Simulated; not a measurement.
Run report: TiCo2, geometry relaxation (part 3 of 3)

TiCo2 (Fd-3m, 6 atoms in the cell); DFT LDA, scalar-relativistic, plane waves, PAW, spin-polarised; cutoff 420 eV, 6×6×6 k-mesh, Gaussian smearing of 0.1 eV, collinear spins. The structure derives from an entry of the Crystallography Open Database.

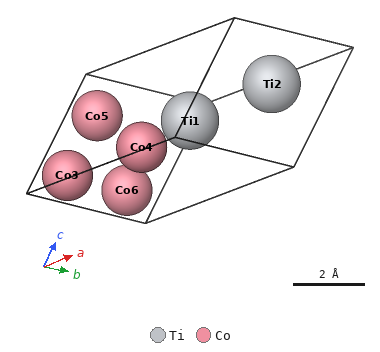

The geometry at step 3 of the log (spheres-only view of the cell of the calculation, seen at an oblique angle; atoms are numbered from 1 in the order of the input).

```
basis re-selected at this cell: Δ(F+E_penalty+E_count) = +4.737e-3 eV, ΔP = -0.126 GPa vs the last step (what re-selecting the basis moved, of the pressure what is left beyond the Pulay correction that the steps carried, after the strain that the cell walked since its last selection, with what the two solves' SCF thresholds leave and, on support functions, any second-order correction that the steps lacked; it is no measure of the basis error at this ecutwfc). This SCF's stress stands 1.42e-1 GPa from its target on what of the cell is left free (relax.cell.stress_tol is 5.00e-1 GPa) and its largest allowed force component is 5.65e-17 eV/Å (relax.f_tol is 5.00e-2 eV/Å): within both
SCF converged after 9 iterations
Magnetization: -0.0000 μB (46.0000 up, 46.0000 down)
Absolute magnetization: 0.0001 μB (∫|ρ↑−ρ↓|, with the PAW one-centre terms)
Spin contamination: 0.0000 ħ² per cell (⟨S²⟩ above its minimum at these occupations)
Per-site moments (μB) at R_I (Å): [(2.8961593950184667e-6, 1.1096280668112461), (2.8961593950140774e-6, 1.1096280668112461), (-1.3914845548283711e-5, 0.9462939949297955), (-1.3914845548659622e-5, 0.9462939949297955), (-1.3914845548368497e-5, 0.9462939949297955), (-1.391484554863711e-5, 0.9462939949297955)]
Free energy (F): -25154.109527 eV
Harris-Foulkes:  -25154.109527 eV  (|F-HF|=2.00e-10)
Internal energy: -25154.063499 eV  (E = F + TS)
E sigma→0 (E₀):  -25154.086513 eV
Entropy (-TS):   -0.046028 eV (-7.671 meV/atom)
Fermi energy:    18.728786 eV
--- Per-component energies (eV) ---
  E_band       = -1157.162126
  E_kinetic    = 2387.564824
  E_local      = -13759.611898  (includes V_loc(G=0)·N_el)
  E_nonlocal   = 1849.876727
  E_hartree    = 5870.001632
  E_xc         = -834.101612
  E_vxc        = -1075.277487  (∫ρ·V_xc dr)
  E_paw        = -7805.787280  (= ΣΔE_a)
  E_vpaw       = -2299.718771  (= ΣTr[D̂ρ^β])
  E_aug_tail   = 0.000330  (compensation charges beyond the density's cutoff)
  E_ewald      = -12864.331125
  E_core_change = 2.324903  (= ΣΔE_core)
  E_smearing   = -0.046028  (= −TS)
  E_closure    = -0.000000  (closes the sum)
  Σ components = -25154.109527   (vs F -25154.109527, Δ=0.00e0)
--- Forces (eV/Å), atoms counted from 1 ---
  atom   1  Ti     0.00000000     0.00000000     0.00000000
  atom   2  Ti    -0.00000000    -0.00000000    -0.00000000
  atom   3  Co     0.00000000    -0.00000000    -0.00000000
  atom   4  Co     0.00000000    -0.00000000    -0.00000000
  atom   5  Co     0.00000000    -0.00000000     0.00000000
  atom   6  Co     0.00000000    -0.00000000    -0.00000000
  max |Σ_I F_I| component: 8.10e-18 eV/Å
--- Stress (GPa, compression-positive) ---
       -0.142443       0.000000       0.000000
        0.000000      -0.142443       0.000000
        0.000000       0.000000      -0.142443
  P = ⅓ Tr σ = -0.1424 GPa (-1.424 kbar)
--- Band table (eV; the first three rows and the last of 32) ---
  k-point 0 ↑: bands = ["-75.6403", "-75.5342", "-75.5342", "-75.5342", "-39.8010", "-39.4271", "-39.4271", "-39.4271", "-39.2949", "-39.2949", "-39.0851", "-39.0851", "-39.0851", "-39.0734", "-39.0734", "-39.0734", "-37.6911", "-37.5630", "-14.3433", "-14.3433", "-14.3433", "-14.0845", "-14.0845", "-14.0845", "10.2009", "13.4693", "14.3349", "14.3349", "14.3349", "15.2972", "15.2972", "15.2972", "15.5684", "15.5684", "17.2319", "17.2319", "17.8127", "17.8127", "17.8127", "17.9478", "17.9478", "17.9478", "18.0431", "18.0431", "18.1256", "18.1256", "18.1256", "19.6291", "19.6291", "19.6291", "19.7985", "19.7985", "19.7985", "20.1937", "21.5174", "21.5174"]
  k-point 1 ↑: bands = ["-75.6351", "-75.5394", "-75.5342", "-75.5342", "-39.7740", "-39.4231", "-39.4154", "-39.4154", "-39.2883", "-39.2883", "-39.1192", "-39.0972", "-39.0972", "-39.0799", "-39.0799", "-39.0734", "-37.6829", "-37.5694", "-14.3502", "-14.3502", "-14.3412", "-14.0891", "-14.0773", "-14.0773", "10.5364", "13.6059", "14.3965", "14.4053", "14.4053", "15.1079", "15.3834", "15.3834", "15.6409", "15.6409", "17.0627", "17.0627", "17.2673", "17.3991", "17.3991", "17.9512", "17.9512", "17.9636", "18.1095", "18.1537", "18.1537", "18.4746", "18.4746", "18.8064", "19.5278", "19.5278", "19.6291", "19.8451", "19.8451", "21.1443", "21.4393", "21.4393"]
  k-point 2 ↑: bands = ["-75.6224", "-75.5523", "-75.5342", "-75.5342", "-39.7131", "-39.4051", "-39.3923", "-39.3923", "-39.2622", "-39.2622", "-39.2040", "-39.1457", "-39.1457", "-39.0812", "-39.0812", "-39.0734", "-37.6639", "-37.5848", "-14.3629", "-14.3629", "-14.3420", "-14.0930", "-14.0640", "-14.0640", "11.4523", "13.7342", "14.5693", "14.5693", "14.6128", "14.6796", "15.6153", "15.6153", "15.8617", "15.8617", "16.4182", "16.6364", "16.6364", "16.8950", "16.8950", "16.9582", "17.9889", "17.9889", "18.0775", "18.2346", "18.2346", "18.8684", "19.0078", "19.0078", "19.1199", "19.1199", "19.6290", "20.0367", "20.0367", "21.3458", "21.4144", "21.4144"]
  k-point 15 ↓: bands = ["-75.5874", "-75.5874", "-75.5343", "-75.5343", "-39.5429", "-39.5429", "-39.3179", "-39.3179", "-39.2529", "-39.2529", "-39.2197", "-39.2197", "-39.1509", "-39.1509", "-39.0991", "-39.0991", "-37.6224", "-37.6224", "-14.4015", "-14.4015", "-14.2161", "-14.2161", "-14.0285", "-14.0285", "13.4479", "13.4479", "14.5797", "14.5797", "15.3221", "15.3221", "15.5377", "15.5377", "15.6538", "15.6538", "16.0966", "16.0966", "16.5212", "16.5212", "16.6983", "16.6983", "17.0828", "17.0828", "17.7286", "17.7286", "18.4250", "18.4250", "18.9610", "18.9610", "19.6192", "19.6192", "20.1234", "20.1234", "20.9626", "20.9626", "21.1520", "21.1520"]
--- Relaxed structure (4 steps of the walk, 4 accepted, 1 SCFs on fresh bases) ---
  F+E_penalty+E_count = -25154.10952737 eV   max|allowed force component| = 5.647e-17 eV/Å   (the final SCF, on the basis selected at the relaxed cell)
  cell:  # Å, volume = 68.2938 Å³
    - [1.668734340773306e-33, 3.2442710342349907, 3.2442710342349907]
    - [3.2442710342349907, 1.2419969330182999e-34, 3.2442710342349907]
    - [3.2442710342349907, 3.2442710342349907, 2.643224242064588e-34]
  atoms:
    - { symbol: Ti, position: [0.49999999999999994, 0.49999999999999994, 0.49999999999999994] }
    - { symbol: Ti, position: [0.7499999999999999, 0.7499999999999999, 0.7499999999999999] }
    - { symbol: Co, position: [0.12499999999999999, 0.12499999999999999, 0.12499999999999999] }
    - { symbol: Co, position: [0.6249999999999999, 0.125, 0.125] }
    - { symbol: Co, position: [0.12499999999999999, 0.12499999999999999, 0.6249999999999999] }
    - { symbol: Co, position: [0.125, 0.6249999999999999, 0.125] }
--- Löwdin populations: 6 sites ---
  site symbol       q [e]    m [muB]
     0     Ti     11.7861     0.0000
     1     Ti     11.7861     0.0000
     2     Co     16.8529    -0.0000
     3     Co     16.8529    -0.0000
     4     Co     16.8529    -0.0000
     5     Co     16.8529    -0.0000
  spilling = 0.011045 (of n_electrons = 92.000000)
```

**Trajectory as extended XYZ (Å, eV, eV/Å), 5 frames, from step=1 to step=5**
```
6
Lattice="0.0000 3.3520 3.3520 3.3520 0.0000 3.3520 3.3520 3.3520 0.0000" Properties=species:S:1:pos:R:3:forces:R:3 step=1 energy=-25153.63158 pressure_GPa=-19.80
Ti    3.3520    3.3520    3.3520    0.0000   0.0000   0.0000
Ti    5.0280    5.0280    5.0280    0.0000   0.0000   0.0000
Co    0.8380    0.8380    0.8380    0.0000   0.0000   0.0000
Co    0.8380    2.5140    2.5140    0.0000   0.0000   0.0000
Co    2.5140    2.5140    0.8380    0.0000   0.0000   0.0000
Co    2.5140    0.8380    2.5140    0.0000   0.0000   0.0000
6
Lattice="0.0000 3.2612 3.2612 3.2612 0.0000 3.2612 3.2612 3.2612 0.0000" Properties=species:S:1:pos:R:3:forces:R:3 step=2 energy=-25154.09995 pressure_GPa=-3.80
Ti    3.2612    3.2612    3.2612    0.0000   0.0000   0.0000
Ti    4.8919    4.8919    4.8919    0.0000   0.0000   0.0000
Co    0.8153    0.8153    0.8153    0.0000   0.0000   0.0000
Co    0.8153    2.4459    2.4459    0.0000   0.0000   0.0000
Co    2.4459    2.4459    0.8153    0.0000   0.0000   0.0000
Co    2.4459    0.8153    2.4459    0.0000   0.0000   0.0000
6
Lattice="0.0000 3.2411 3.2411 3.2411 0.0000 3.2411 3.2411 3.2411 0.0000" Properties=species:S:1:pos:R:3:forces:R:3 step=3 energy=-25154.11407 pressure_GPa=0.72
Ti    3.2411    3.2411    3.2411    0.0000   0.0000   0.0000
Ti    4.8617    4.8617    4.8617    0.0000   0.0000   0.0000
Co    0.8103    0.8103    0.8103    0.0000   0.0000   0.0000
Co    0.8103    2.4308    2.4308    0.0000   0.0000   0.0000
Co    2.4308    2.4308    0.8103    0.0000   0.0000   0.0000
Co    2.4308    0.8103    2.4308    0.0000   0.0000   0.0000
6
Lattice="0.0000 3.2443 3.2443 3.2443 0.0000 3.2443 3.2443 3.2443 0.0000" Properties=species:S:1:pos:R:3:forces:R:3 step=4 energy=-25154.11426 pressure_GPa=-0.02
Ti    3.2443    3.2443    3.2443    0.0000   0.0000   0.0000
Ti    4.8664    4.8664    4.8664    0.0000   0.0000   0.0000
Co    0.8111    0.8111    0.8111    0.0000   0.0000   0.0000
Co    0.8111    2.4332    2.4332    0.0000   0.0000   0.0000
Co    2.4332    2.4332    0.8111    0.0000   0.0000   0.0000
Co    2.4332    0.8111    2.4332    0.0000   0.0000   0.0000
6
Lattice="0.0000 3.2443 3.2443 3.2443 0.0000 3.2443 3.2443 3.2443 0.0000" Properties=species:S:1:pos:R:3:forces:R:3 step=5 energy=-25154.10953 pressure_GPa=-0.14
Ti    3.2443    3.2443    3.2443    0.0000   0.0000   0.0000
Ti    4.8664    4.8664    4.8664    0.0000   0.0000   0.0000
Co    0.8111    0.8111    0.8111    0.0000   0.0000   0.0000
Co    0.8111    2.4332    2.4332    0.0000   0.0000   0.0000
Co    2.4332    2.4332    0.8111    0.0000   0.0000   0.0000
Co    2.4332    0.8111    2.4332    0.0000   0.0000   0.0000
```

The run was set up as follows.

**Input file**
```yaml
crystal:
  lattice:
    - [0.0, 3.352, 3.352]
    - [3.352, 0.0, 3.352]
    - [3.352, 3.352, 0.0]
  atoms:
    - { symbol: Ti, position: [0.5, 0.5, 0.5], spin: -0.03 }
    - { symbol: Ti, position: [0.75, 0.75, 0.75], spin: -0.03 }
    - { symbol: Co, position: [0.125, 0.125, 0.125], spin: 0.12 }
    - { symbol: Co, position: [0.625, 0.125, 0.125], spin: 0.12 }
    - { symbol: Co, position: [0.125, 0.125, 0.625], spin: 0.12 }
    - { symbol: Co, position: [0.125, 0.625, 0.125], spin: 0.12 }
basis:
  ecutwfc: 420
kpoints:
  mp_grid: { grid: [6, 6, 6] }
hamiltonian:
  xc: lda
scf:
  occupations: { method: gaussian, width: 0.1 }
output:
  forces: true
  stress: true
  eigenvalues: true
  populations: true
magnetization:
  spin_polarized: true
relax:
  adjacent_minimum: "off"
  f_tol: 0.05
  max_steps: 80
  cell: { stress_tol: 0.5 }
```

Launch command:
```bash
dft run input.yaml --threads 2 --pin off --max-ram 6144MiB --backend cpu --events-out ev --progress --plain --runs-dir out
```

**Key numbers**

```csv
quantity,value
outcome,converged
space group (tolerance 0.01 Å),Fd-3m (227)
electrons treated,92
free energy,−25154.1095 eV
Fermi energy,18.729 eV
gap on the k-point mesh,none (metallic)
net moment of the cell,0.00 μB
integrated absolute moment,0.00 μB
pressure,−0.14 GPa
final volume,68.29 Å³
largest force (length of the vector) at the end,under 0.001 eV/Å
final cell,"a = 4.588 Å, b = 4.588 Å, c = 4.588 Å, α = 60.00°, β = 60.00°, γ = 60.00°"
hardware,"2 threads of Intel Xeon @ 2.50GHz (Skylake/Cascade Lake), 189 GiB of memory available, shared host"
wall time,75 s (CPU time 2.2 min)
peak memory,0.5 GiB
```

Warnings of the run: starting moments were lost or changed.
